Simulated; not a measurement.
PbAu2: several calculations on one system

**1. Relaxation**

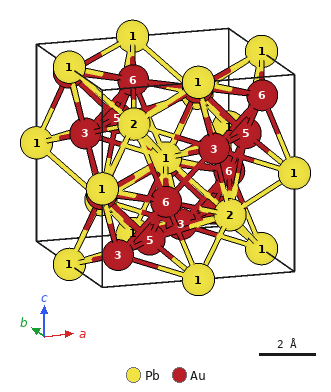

This is the input geometry for a relaxation of solid PbAu2 (set up in Fd-3m). A ball-and-stick model of the conventional cell (4 times the calculation's cell), seen slightly off an axis. Lengths and directions refer to the drawn axes.

Case: relaxed at 60 GPa.

These are results of an electronic-structure code, DFT PBEsol, scalar-relativistic, plane waves, PAW, not measurements.

The input:
```yaml
crystal:
  lattice:
    - [0.0, 3.6533405534, 3.6533405534]
    - [3.6533405534, 0.0, 3.6533405534]
    - [3.6533405534, 3.6533405534, 0.0]
  atoms:
    - { symbol: Pb, position: [0.5, 0.5, 0.5] }
    - { symbol: Pb, position: [0.75, 0.75, 0.75] }
    - { symbol: Au, position: [0.125, 0.125, 0.125] }
    - { symbol: Au, position: [0.625, 0.125, 0.125] }
    - { symbol: Au, position: [0.125, 0.125, 0.625] }
    - { symbol: Au, position: [0.125, 0.625, 0.125] }
basis:
  ecutwfc: 420
kpoints:
  mp_grid: { grid: [8, 8, 8] }
hamiltonian:
  xc: pbesol
scf:
  occupations: { method: gaussian, width: 0.1 }
output:
  forces: true
  stress: true
  eigenvalues: true
relax:
  adjacent_minimum: "off"
  f_tol: 0.008
  max_steps: 50
  cell: { stress_tol: 0.08, p_target: 60.0 }
```

Command:
```bash
dft run input.yaml --threads 1 --pin off --max-ram 2560MiB --backend cpu --events-out ev --progress --plain --runs-dir out
```

> What does the optimiser find from here?

Over 2 accepted moves (4 points after the start) the energy rises by 90.1 meV per atom. With the target pressure of 60 GPa, the enthalpy E + pV changes by −4.7 meV per atom. All forces vanish by symmetry, so only the cell relaxes. The pressure goes from 54.18 to 60.00 GPa. The line search rejected the trial step at point 1 of the run, counted from 0. At 1 point the geometry stayed and the basis and grid were re-selected for the new cell (energy shift of 0.1 meV per atom at most each time). The atoms keep their places relative to the cell (all moves are under 0.005 Å). The volume changes by −1.6 %, with a = b = c 7.307 → 7.269 Å (−0.5 %). Near-neighbour distances that change, for instance: Pb1–Pb2 3.164 → 3.147 Å, Pb1–Au3 3.029 → 3.013 Å, Au3–Au4 2.583 → 2.570 Å. The space group stays Fd-3m (No. 227).

**2. Series**

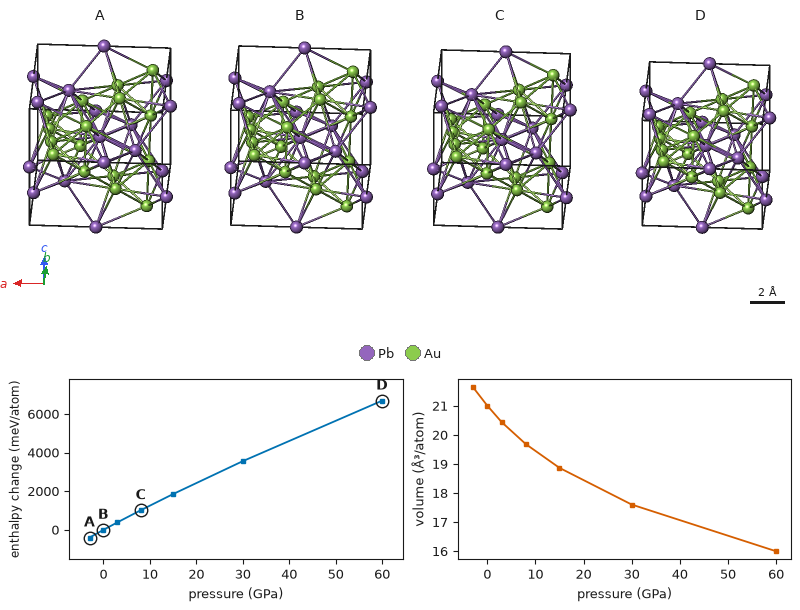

Members of a series of calculations on a crystal of PbAu₂ (set up in Fd-3m), marked on the first curve. The picture is a ball-and-stick view of the conventional cell (4 times the calculation's cell), seen from a free direction. Lengths and directions refer to the drawn axes.

All numbers below come from DFT PBEsol, scalar-relativistic, plane waves, PAW. Settings: plane-wave cutoff 420 eV; k-point mesh 8 × 8 × 8; occupations gaussian; no spin polarisation. Smearing widths differ between the runs.

How does the crystal respond to pressure?

The structure is relaxed at several pressures. A (pressure −3.0 GPa): enthalpy change −399 meV/atom, volume 21.65 Å³ per atom. B (pressure 0.0 GPa): enthalpy change 0.0 meV/atom, volume 21.01 Å³ per atom. C (pressure 8.0 GPa): enthalpy change 1013 meV/atom, volume 19.69 Å³ per atom. D (pressure 60.0 GPa): enthalpy change 6692 meV/atom, volume 16.00 Å³ per atom. The rest compares A with D. The volume changes by −26.1 %, with a = b = c 8.040 → 7.269 Å (−9.6 %). Near-neighbour distances before and after: Pb–Pb 3.481 → 3.147 Å, Au–Pb 3.333 → 3.013 Å, Au–Au 2.842 → 2.570 Å.

**3. Series**

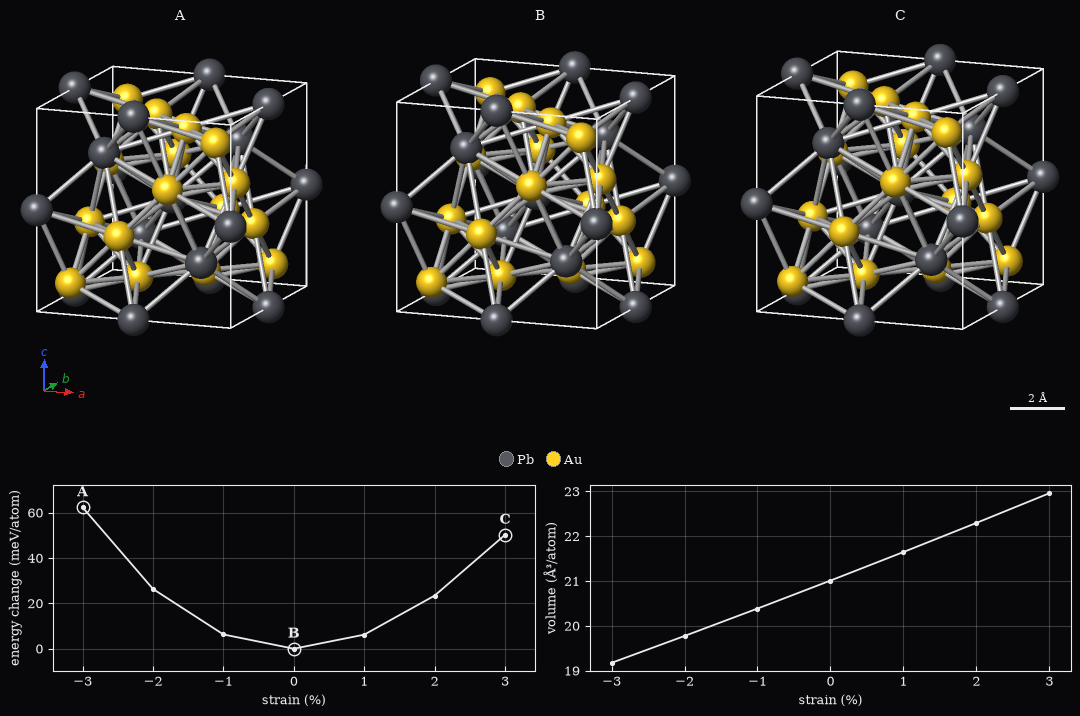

Members of a series of calculations on crystalline PbAu2 (set up in Fd-3m), marked on the first curve. A ball-and-stick model of the conventional cell (4 times the calculation's cell), seen slightly off an axis. Lengths and directions refer to the drawn axes.

Level of theory: DFT PBEsol, scalar-relativistic, plane waves, PAW. Settings: plane-wave cutoff 420 eV; k-point mesh 8 × 8 × 8; occupations gaussian; smearing width 0.01 eV; no spin polarisation.

### Describe the series.

Equal strain along all axes, cell held, atoms relaxed. A (strain −3.0 %): energy change 62.4 meV/atom, volume 19.18 Å³ per atom. B (strain 0.0 %): energy change 0.0 meV/atom, volume 21.01 Å³ per atom. C (strain 3.0 %): energy change 50.3 meV/atom, volume 22.96 Å³ per atom. The rest compares A with C. The drawn cell changes as follows: a = b = c 7.721 → 8.198 Å (+6.2 %); the volume changes by +19.7 %. Near-neighbour distances before and after: Pb–Pb 3.343 → 3.550 Å, Au–Pb 3.201 → 3.399 Å, Au–Au 2.730 → 2.899 Å.

Time and hardware: 13 of the runs behind this (inputs of 6 atoms) took 8.6 to 62 s of wall time each (median 48 s), on one thread of Arm Neoverse V1 or Arm Neoverse V2. Of these: PBEsol single point (6 runs), 8.6 to 11 s each; PBEsol cell relaxation, 62 s. Each time covers all that its run computed. The hosts were shared, so the times are rough. The program was a development build.
